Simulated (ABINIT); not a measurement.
## Electronic-structure run, with input and output: ScAl3 (part 2 of 3)

Continued. System: ScAl3 (Pm-3m, 4 atoms in the cell). Method: Kohn-Sham DFT of a periodic cell, PBEsol, PseudoDojo NC SR PBEsol v0.4 stringent, no spin polarisation (ABINIT 10.8.3); cutoff 1061.24 eV, 7×7×7 k-mesh, fermi-dirac of 0.05 eV. The structure derives from a Materials Project entry.

Geometry of the input (Å; fractional positions):
```
4.0878  0.0000  0.0000
0.0000  4.0878  0.0000
0.0000  0.0000  4.0878
Sc 0.0000  0.0000  0.0000
Al 0.5000  0.5000  0.0000
Al 0.0000  0.5000  0.5000
Al 0.5000  0.0000  0.5000
```

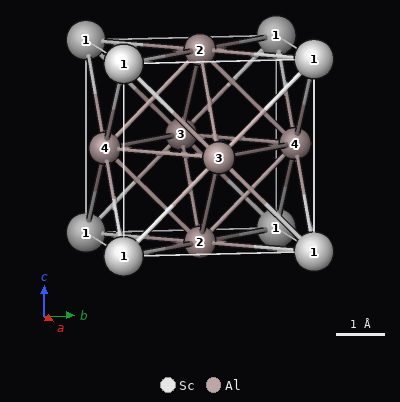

**Figure 1.** The structure as given in the input (ball-and-stick view of the cell of the calculation, seen slightly off an axis; atoms are numbered from 1 in the order of the input).

**Log, continued**
```
================================================================================
 Non-SCF case, kpt    1 (  0.00000  0.00000  0.00000), residuals and eigenvalues=
  8.53E-13  5.82E-13  7.28E-13  6.19E-13  6.73E-13  7.10E-13  6.07E-13  5.54E-13
  5.94E-13  4.04E-13  4.46E-13  1.98E-13  6.04E-13  3.66E-13  8.75E-13  7.74E-13
  6.07E-13  6.86E-13
 -1.4900E+00 -7.1076E-01 -7.1076E-01 -7.1076E-01 -6.5629E-02  2.0596E-01
  2.0596E-01  2.3611E-01  2.3611E-01  2.3611E-01  3.4799E-01  3.5002E-01
  3.5002E-01  3.5002E-01  4.7793E-01  4.7793E-01  4.9667E-01  4.9667E-01
 Non-SCF case, kpt    2 (  0.00000  0.08333  0.00000), residuals and eigenvalues=
  9.31E-13  9.37E-13  6.24E-13  8.72E-13  5.56E-13  7.02E-13  3.39E-13  5.08E-13
  3.77E-13  6.61E-13  5.98E-13  6.52E-13  4.13E-13  3.02E-13  9.08E-13  7.37E-13
  9.68E-13  8.78E-13
 -1.4900E+00 -7.1084E-01 -7.1076E-01 -7.1076E-01 -6.3275E-02  1.8430E-01
  2.0780E-01  2.3640E-01  2.3640E-01  2.5118E-01  3.4860E-01  3.4860E-01
  3.5076E-01  3.5815E-01  4.5479E-01  4.8086E-01  4.9886E-01  4.9886E-01
 Non-SCF case, kpt    3 (  0.00000  0.16667  0.00000), residuals and eigenvalues=
  6.16E-13  2.87E-13  9.67E-13  6.77E-13  5.94E-13  4.88E-13  3.98E-13  3.29E-13
  3.11E-13  8.67E-13  7.49E-13  4.20E-13  5.97E-13  5.50E-13  7.02E-13  8.59E-13
  7.67E-13  4.82E-13
 -1.4900E+00 -7.1107E-01 -7.1074E-01 -7.1074E-01 -5.6264E-02  1.4967E-01
  2.1322E-01  2.3714E-01  2.3714E-01  2.7056E-01  3.4531E-01  3.4531E-01
  3.5283E-01  3.8177E-01  4.2282E-01  4.9113E-01  4.9871E-01  4.9871E-01
 Non-SCF case, kpt    4 (  0.00000  0.25000  0.00000), residuals and eigenvalues=
  6.10E-13  3.98E-13  3.49E-13  6.20E-13  8.21E-13  9.83E-13  5.35E-13  6.85E-13
  9.24E-13  4.24E-13  6.40E-13  4.39E-13  8.89E-13  6.98E-13  6.84E-13  8.62E-13
  1.03E-10  1.24E-06
 -1.4900E+00 -7.1137E-01 -7.1071E-01 -7.1071E-01 -4.4757E-02  1.1413E-01
  2.2180E-01  2.3806E-01  2.3806E-01  2.9017E-01  3.4203E-01  3.4203E-01
  3.5579E-01  3.9152E-01  4.0325E-01  4.8543E-01  4.8543E-01  5.1340E-01
 Non-SCF case, kpt    5 (  0.00000  0.33333  0.00000), residuals and eigenvalues=
  9.38E-13  5.94E-13  5.59E-13  6.63E-13  3.42E-13  8.70E-13  3.95E-13  7.37E-13
  8.12E-13  8.06E-13  6.52E-13  7.02E-13  7.28E-13  9.87E-13  9.36E-13  5.95E-13
  3.11E-10  1.03E-09
 -1.4900E+00 -7.1168E-01 -7.1069E-01 -7.1069E-01 -2.9105E-02  8.0455E-02
  2.3253E-01  2.3883E-01  2.3883E-01  3.1206E-01  3.4008E-01  3.4008E-01
  3.5892E-01  3.6373E-01  4.0850E-01  4.6802E-01  4.6802E-01  5.0775E-01
 Non-SCF case, kpt    6 (  0.00000  0.41667  0.00000), residuals and eigenvalues=
  6.59E-13  6.23E-13  7.17E-13  6.19E-13  4.14E-13  2.96E-13  3.94E-13  9.86E-13
  9.31E-13  6.09E-13  8.82E-13  7.83E-13  3.18E-13  3.75E-13  9.62E-13  4.13E-13
  1.07E-09  2.41E-11
 -1.4900E+00 -7.1190E-01 -7.1067E-01 -7.1067E-01 -1.0378E-02  5.0665E-02
  2.3930E-01  2.3930E-01  2.4292E-01  3.3586E-01  3.3951E-01  3.3951E-01
  3.4283E-01  3.6134E-01  3.9568E-01  4.5527E-01  4.5527E-01  4.9568E-01
 Non-SCF case, kpt    7 (  0.00000  0.50000  0.00000), residuals and eigenvalues=
  7.05E-13  4.23E-13  9.81E-13  4.78E-13  3.50E-13  2.50E-13  6.80E-13  9.58E-13
  4.82E-13  9.94E-13  9.10E-13  8.80E-13  7.28E-13  8.62E-13  4.58E-13  7.45E-13
  2.27E-10  2.76E-09
 -1.4900E+00 -7.1198E-01 -7.1066E-01 -7.1066E-01  3.1485E-03  3.3416E-02
  2.3945E-01  2.3945E-01  2.4771E-01  3.3448E-01  3.3949E-01  3.3949E-01
  3.5219E-01  3.6225E-01  3.8148E-01  4.5066E-01  4.5066E-01  4.9279E-01
 Non-SCF case, kpt    8 (  0.08333  0.50000  0.00000), residuals and eigenvalues=
  4.60E-13  9.96E-13  5.36E-13  5.89E-13  2.66E-13  4.41E-13  2.48E-13  7.66E-13
  3.57E-13  7.59E-13  9.71E-13  9.35E-13  5.33E-13  9.83E-13  7.44E-13  9.62E-13
  8.80E-13  2.51E-10
 -1.4900E+00 -7.1197E-01 -7.1074E-01 -7.1066E-01  5.0204E-03  3.5792E-02
  2.2446E-01  2.4122E-01  2.4321E-01  3.2820E-01  3.3606E-01  3.4357E-01
  3.5867E-01  3.7624E-01  3.8237E-01  4.4376E-01  4.5378E-01  5.0264E-01
 Non-SCF case, kpt    9 (  0.16667  0.50000  0.00000), residuals and eigenvalues=
  6.92E-13  3.99E-13  9.14E-13  3.58E-13  4.00E-13  9.87E-13  4.41E-13  4.15E-13
  6.55E-13  6.45E-13  4.15E-13  4.44E-13  9.58E-13  8.54E-13  9.51E-13  9.01E-13
  8.16E-12  3.40E-06
 -1.4900E+00 -7.1194E-01 -7.1095E-01 -7.1064E-01  1.0602E-02  4.2827E-02
  1.9445E-01  2.2877E-01  2.4648E-01  3.1278E-01  3.3332E-01  3.4863E-01
  3.8212E-01  3.8422E-01  3.9969E-01  4.2530E-01  4.6641E-01  5.1193E-01
 Non-SCF case, kpt   10 (  0.25000  0.50000  0.00000), residuals and eigenvalues=
  3.06E-13  3.58E-13  6.50E-13  3.80E-13  2.47E-13  8.99E-13  7.07E-13  8.44E-13
  8.07E-13  4.78E-13  8.65E-13  6.97E-13  9.58E-13  8.23E-13  9.79E-13  8.53E-13
  4.46E-11  1.55E-08
 -1.4900E+00 -7.1190E-01 -7.1124E-01 -7.1062E-01  1.9761E-02  5.4213E-02
  1.6251E-01  2.0579E-01  2.5493E-01  2.9987E-01  3.3884E-01  3.5076E-01
  3.8634E-01  4.0087E-01  4.0227E-01  4.2588E-01  4.9292E-01  4.9575E-01
 Non-SCF case, kpt   11 (  0.33333  0.50000  0.00000), residuals and eigenvalues=
  9.49E-13  3.96E-13  8.04E-13  4.20E-13  3.86E-13  1.46E-13  7.30E-13  3.25E-13
  7.39E-13  8.52E-13  4.41E-13  6.82E-13  9.14E-13  5.52E-13  9.68E-13  7.84E-13
  3.14E-10  7.33E-08
 -1.4899E+00 -7.1185E-01 -7.1153E-01 -7.1059E-01  3.2104E-02  6.9260E-02
  1.3282E-01  1.7929E-01  2.6582E-01  2.9033E-01  3.5202E-01  3.5204E-01
  3.7608E-01  3.8852E-01  4.1519E-01  4.5361E-01  4.6961E-01  5.1283E-01
 Non-SCF case, kpt   12 (  0.41667  0.50000  0.00000), residuals and eigenvalues=
  5.50E-13  8.56E-13  9.16E-13  7.62E-13  2.92E-13  5.68E-13  3.93E-13  4.33E-13
  6.01E-13  8.25E-13  7.54E-13  4.90E-13  8.69E-13  8.09E-13  7.76E-13  5.49E-13
  4.76E-10  2.09E-08
 -1.4899E+00 -7.1182E-01 -7.1173E-01 -7.1058E-01  4.6174E-02  8.6003E-02
  1.0805E-01  1.5464E-01  2.7698E-01  2.8449E-01  3.5256E-01  3.5580E-01
  3.6876E-01  3.9090E-01  4.2450E-01  4.4314E-01  4.8134E-01  5.0414E-01
 Non-SCF case, kpt   13 (  0.50000  0.50000  0.00000), residuals and eigenvalues=
  5.60E-13  2.24E-13  4.51E-13  2.18E-13  9.69E-13  2.72E-13  9.19E-13  9.67E-13
  6.98E-13  8.96E-13  5.63E-13  7.53E-13  4.38E-13  9.08E-13  7.58E-13  2.32E-13
  1.34E-05  5.29E-07
 -1.4899E+00 -7.1181E-01 -7.1181E-01 -7.1057E-01  5.4692E-02  9.5925E-02
  9.5925E-02  1.4193E-01  2.8253E-01  2.8253E-01  3.4709E-01  3.5268E-01
  3.7799E-01  3.9368E-01  4.2858E-01  4.2858E-01  4.9810E-01  4.9904E-01
 Non-SCF case, kpt   14 (  0.43750  0.43750  0.00000), residuals and eigenvalues=
  3.85E-13  8.07E-13  3.78E-13  3.49E-13  2.71E-13  3.92E-13  4.54E-13  7.69E-13
  7.01E-13  8.98E-13  6.20E-13  9.50E-13  5.99E-13  6.08E-13  9.11E-13  7.51E-13
  6.30E-11  5.14E-07
 -1.4899E+00 -7.1178E-01 -7.1177E-01 -7.1058E-01  4.3664E-02  9.7150E-02
  9.7904E-02  1.5694E-01  2.7672E-01  2.8432E-01  3.5080E-01  3.5687E-01
  3.7062E-01  3.8827E-01  4.3380E-01  4.3563E-01  4.8013E-01  5.0564E-01
 Non-SCF case, kpt   15 (  0.37500  0.37500  0.00000), residuals and eigenvalues=
  4.04E-13  4.27E-13  5.70E-13  8.34E-13  7.17E-13  2.77E-13  4.42E-13  7.92E-13
  6.95E-13  8.38E-13  5.43E-13  5.92E-13  6.14E-13  7.46E-13  8.35E-13  6.48E-13
  8.38E-13  5.12E-06
 -1.4899E+00 -7.1168E-01 -7.1166E-01 -7.1060E-01  2.0785E-02  1.0383E-01
  1.0414E-01  1.8779E-01  2.6540E-01  2.8962E-01  3.3438E-01  3.7328E-01
  3.7715E-01  3.7964E-01  4.3751E-01  4.5039E-01  4.5268E-01  5.2484E-01
 Non-SCF case, kpt   16 (  0.31250  0.31250  0.00000), residuals and eigenvalues=
  8.05E-13  8.46E-13  6.89E-13  5.96E-13  3.65E-13  1.73E-13  5.76E-13  3.55E-13
  4.23E-13  6.58E-13  9.72E-13  6.34E-13  7.85E-13  7.81E-13  5.08E-13  9.54E-13
  4.15E-13  7.74E-06
 -1.4900E+00 -7.1152E-01 -7.1149E-01 -7.1063E-01 -3.2497E-03  1.1368E-01
  1.1699E-01  2.2102E-01  2.5468E-01  2.9816E-01  3.1420E-01  3.6273E-01
  3.8723E-01  4.0474E-01  4.3143E-01  4.3615E-01  4.6505E-01  5.2469E-01
 Non-SCF case, kpt   17 (  0.25000  0.25000  0.00000), residuals and eigenvalues=
  6.85E-13  5.84E-13  5.08E-13  5.59E-13  9.60E-13  7.17E-13  4.97E-13  8.17E-13
  7.87E-13  9.20E-13  3.91E-13  6.97E-13  8.26E-13  5.57E-13  8.30E-13  9.76E-13
  8.31E-13  2.01E-06
 -1.4900E+00 -7.1133E-01 -7.1129E-01 -7.1067E-01 -2.4713E-02  1.2740E-01
  1.3466E-01  2.4538E-01  2.4644E-01  3.0487E-01  3.0944E-01  3.4292E-01
  3.9688E-01  4.0463E-01  4.3357E-01  4.5056E-01  4.6834E-01  5.1401E-01
 Non-SCF case, kpt   18 (  0.18750  0.18750  0.00000), residuals and eigenvalues=
  5.04E-13  2.66E-13  8.11E-13  3.68E-13  2.46E-13  6.78E-13  3.58E-13  7.00E-13
  9.72E-13  5.20E-13  7.98E-13  4.43E-13  6.93E-13  5.31E-13  5.00E-13  5.72E-13
  7.44E-09  1.88E-07
 -1.4900E+00 -7.1112E-01 -7.1109E-01 -7.1070E-01 -4.2225E-02  1.4485E-01
  1.5597E-01  2.4095E-01  2.4812E-01  3.1652E-01  3.1713E-01  3.2248E-01
  3.7820E-01  4.1279E-01  4.3020E-01  4.6318E-01  4.8748E-01  4.9555E-01
 Non-SCF case, kpt   19 (  0.12500  0.12500  0.00000), residuals and eigenvalues=
  9.99E-13  4.07E-13  2.90E-13  7.04E-13  2.33E-13  7.04E-13  9.46E-13  4.40E-13
  6.50E-13  7.84E-13  5.98E-13  7.70E-13  9.32E-13  5.03E-13  8.75E-13  7.67E-13
  1.56E-07  2.11E-06
 -1.4900E+00 -7.1093E-01 -7.1092E-01 -7.1073E-01 -5.5111E-02  1.6575E-01
  1.7878E-01  2.3786E-01  2.4128E-01  2.8599E-01  3.3545E-01  3.3560E-01
  3.6311E-01  3.8920E-01  4.3926E-01  4.6394E-01  5.0626E-01  5.0995E-01
 Non-SCF case, kpt   20 (  0.06250  0.06250  0.00000), residuals and eigenvalues=
  5.87E-13  7.13E-13  5.14E-13  7.18E-13  6.48E-13  2.35E-13  3.67E-13  5.67E-13
  4.26E-13  8.89E-13  9.97E-13  3.70E-13  6.17E-13  8.56E-13  5.99E-13  9.45E-13
  4.26E-09  1.14E-06
 -1.4900E+00 -7.1081E-01 -7.1080E-01 -7.1075E-01 -6.2982E-02  1.8912E-01
  1.9820E-01  2.3648E-01  2.3668E-01  2.5552E-01  3.4595E-01  3.4654E-01
  3.5338E-01  3.6068E-01  4.5925E-01  4.7112E-01  4.9951E-01  5.0595E-01
 Non-SCF case, kpt   21 (  0.00000  0.00000  0.00000), residuals and eigenvalues=
  8.53E-13  5.82E-13  7.28E-13  6.19E-13  6.73E-13  7.10E-13  6.07E-13  5.54E-13
  5.94E-13  4.04E-13  4.46E-13  1.98E-13  6.04E-13  3.66E-13  8.75E-13  7.74E-13
  6.07E-13  6.86E-13
 -1.4900E+00 -7.1076E-01 -7.1076E-01 -7.1076E-01 -6.5629E-02  2.0596E-01
  2.0596E-01  2.3611E-01  2.3611E-01  2.3611E-01  3.4799E-01  3.5002E-01
  3.5002E-01  3.5002E-01  4.7793E-01  4.7793E-01  4.9667E-01  4.9667E-01
 Non-SCF case, kpt   22 (  0.05000  0.05000  0.05000), residuals and eigenvalues=
  4.66E-13  3.00E-13  2.36E-13  3.43E-13  2.65E-13  2.66E-13  1.93E-13  3.40E-13
  5.57E-13  7.41E-13  7.50E-13  7.50E-13  3.48E-13  5.92E-13  5.55E-13  7.53E-13
  3.23E-09  5.34E-13
 -1.4900E+00 -7.1079E-01 -7.1078E-01 -7.1078E-01 -6.3088E-02  1.9436E-01
  1.9436E-01  2.2737E-01  2.5005E-01  2.5005E-01  3.4682E-01  3.4682E-01
  3.5098E-01  3.6156E-01  4.6528E-01  4.6528E-01  4.9877E-01  5.0950E-01
 Non-SCF case, kpt   23 (  0.10000  0.10000  0.10000), residuals and eigenvalues=
  9.33E-13  3.60E-13  3.20E-13  4.08E-13  4.85E-13  3.56E-13  4.73E-13  6.20E-13
  1.40E-13  9.56E-13  9.52E-13  3.35E-13  7.29E-13  6.88E-13  8.77E-13  9.96E-13
  3.32E-06  1.20E-04
 -1.4900E+00 -7.1087E-01 -7.1085E-01 -7.1085E-01 -5.5530E-02  1.7720E-01
  1.7720E-01  2.0910E-01  2.7244E-01  2.7244E-01  3.3875E-01  3.3875E-01
  3.5518E-01  3.9190E-01  4.5239E-01  4.5239E-01  5.0509E-01  5.0924E-01
 Non-SCF case, kpt   24 (  0.15000  0.15000  0.15000), residuals and eigenvalues=
  4.00E-13  4.87E-13  4.84E-13  4.94E-13  7.54E-13  8.49E-13  6.66E-13  6.76E-13
  7.79E-13  4.80E-13  3.18E-13  8.90E-13  7.27E-13  8.57E-13  2.59E-13  8.41E-13
  7.40E-13  4.07E-05
 -1.4900E+00 -7.1099E-01 -7.1096E-01 -7.1096E-01 -4.3148E-02  1.6201E-01
  1.6201E-01  1.9049E-01  2.8565E-01  2.8565E-01  3.3621E-01  3.3621E-01
  3.6138E-01  4.1989E-01  4.4687E-01  4.4687E-01  4.6687E-01  5.1422E-01
 Non-SCF case, kpt   25 (  0.20000  0.20000  0.20000), residuals and eigenvalues=
  7.70E-13  4.54E-13  5.28E-13  2.47E-13  8.78E-13  4.77E-13  3.97E-13  7.33E-13
  3.94E-13  7.97E-13  3.83E-13  6.33E-13  7.88E-13  7.99E-13  5.79E-13  8.17E-13
  4.66E-10  5.34E-09
 -1.4900E+00 -7.1113E-01 -7.1108E-01 -7.1108E-01 -2.6274E-02  1.4971E-01
  1.4971E-01  1.7530E-01  2.7603E-01  2.7603E-01  3.5267E-01  3.5267E-01
  3.6682E-01  3.9287E-01  4.4733E-01  4.4733E-01  4.8635E-01  5.0484E-01
 Non-SCF case, kpt   26 (  0.25000  0.25000  0.25000), residuals and eigenvalues=
  4.20E-13  6.54E-13  5.48E-13  3.98E-13  4.45E-13  4.39E-13  8.24E-13  4.40E-13
  5.59E-13  3.25E-13  5.10E-13  8.02E-13  6.87E-13  2.16E-13  9.53E-13  6.63E-13
  9.71E-13  7.41E-05
 -1.4900E+00 -7.1128E-01 -7.1122E-01 -7.1122E-01 -5.3835E-03  1.4036E-01
  1.4036E-01  1.6498E-01  2.5674E-01  2.5674E-01  3.3957E-01  3.7386E-01
  3.7386E-01  3.8064E-01  4.4958E-01  4.4958E-01  5.0897E-01  5.1039E-01
 Non-SCF case, kpt   27 (  0.30000  0.30000  0.30000), residuals and eigenvalues=
  6.25E-13  4.92E-13  3.43E-13  2.08E-13  5.65E-13  4.81E-13  4.13E-13  7.64E-13
  8.14E-13  8.54E-13  8.65E-13  8.54E-13  2.96E-13  8.06E-13  8.71E-13  7.84E-13
  9.72E-11  5.92E-13
 -1.4899E+00 -7.1141E-01 -7.1136E-01 -7.1136E-01  1.8880E-02  1.3379E-01
  1.3379E-01  1.6000E-01  2.3690E-01  2.3690E-01  2.9530E-01  3.8421E-01
  3.8886E-01  3.8886E-01  4.4982E-01  4.4982E-01  4.9954E-01  5.3110E-01
 Non-SCF case, kpt   28 (  0.35000  0.35000  0.35000), residuals and eigenvalues=
  3.35E-13  1.97E-13  8.12E-13  3.51E-13  6.36E-13  6.16E-13  9.07E-13  8.47E-13
  4.01E-13  7.03E-13  4.18E-13  5.19E-13  8.87E-13  2.78E-13  5.07E-13  6.85E-13
  7.06E-13  6.08E-11
 -1.4899E+00 -7.1151E-01 -7.1148E-01 -7.1148E-01  4.5699E-02  1.2968E-01
  1.2968E-01  1.5992E-01  2.1942E-01  2.1942E-01  2.5421E-01  3.8019E-01
  3.9602E-01  3.9602E-01  4.4935E-01  4.4935E-01  4.7129E-01  5.6893E-01
 Non-SCF case, kpt   29 (  0.40000  0.40000  0.40000), residuals and eigenvalues=
  6.19E-13  3.27E-13  3.70E-13  6.51E-13  5.38E-13  5.49E-13  8.20E-13  9.61E-13
  7.57E-13  7.36E-13  5.03E-13  7.68E-13  3.95E-13  8.39E-13  5.96E-13  3.38E-13
  8.36E-13  3.22E-07
 -1.4899E+00 -7.1159E-01 -7.1157E-01 -7.1157E-01  7.4117E-02  1.2755E-01
  1.2755E-01  1.6208E-01  2.0576E-01  2.0576E-01  2.1913E-01  3.6401E-01
  3.9800E-01  3.9800E-01  4.4974E-01  4.4974E-01  4.5591E-01  6.1629E-01
 Non-SCF case, kpt   30 (  0.45000  0.45000  0.45000), residuals and eigenvalues=
  4.99E-13  5.09E-13  8.04E-13  6.97E-13  6.52E-13  2.22E-13  4.92E-13  8.11E-13
  2.80E-13  4.76E-13  2.36E-13  9.03E-13  5.93E-13  6.92E-13  5.55E-13  5.27E-13
  6.70E-13  1.78E-08
 -1.4899E+00 -7.1163E-01 -7.1163E-01 -7.1163E-01  1.0305E-01  1.2674E-01
  1.2674E-01  1.5618E-01  1.9699E-01  1.9699E-01  1.9772E-01  3.4473E-01
  3.9792E-01  3.9792E-01  4.5054E-01  4.5054E-01  4.5157E-01  6.6720E-01
 Non-SCF case, kpt   31 (  0.50000  0.50000  0.50000), residuals and eigenvalues=
  5.94E-13  6.08E-13  4.09E-13  4.45E-13  2.50E-13  8.60E-13  6.15E-13  4.01E-13
  3.23E-13  3.35E-13  6.28E-13  8.71E-13  3.40E-13  4.97E-13  8.88E-13  9.23E-13
  2.37E-11  8.04E-05
 -1.4899E+00 -7.1165E-01 -7.1165E-01 -7.1165E-01  1.2657E-01  1.2657E-01
  1.2657E-01  1.3817E-01  1.9395E-01  1.9395E-01  1.9395E-01  3.3627E-01
```

The PBEsol band structure behind this (4 atoms in its input) took 2.2 min of wall time on one thread of Arm Neoverse V2. The command was `abinit run.abi > log 2>&1`. The host was shared with other jobs, which can slow a run.
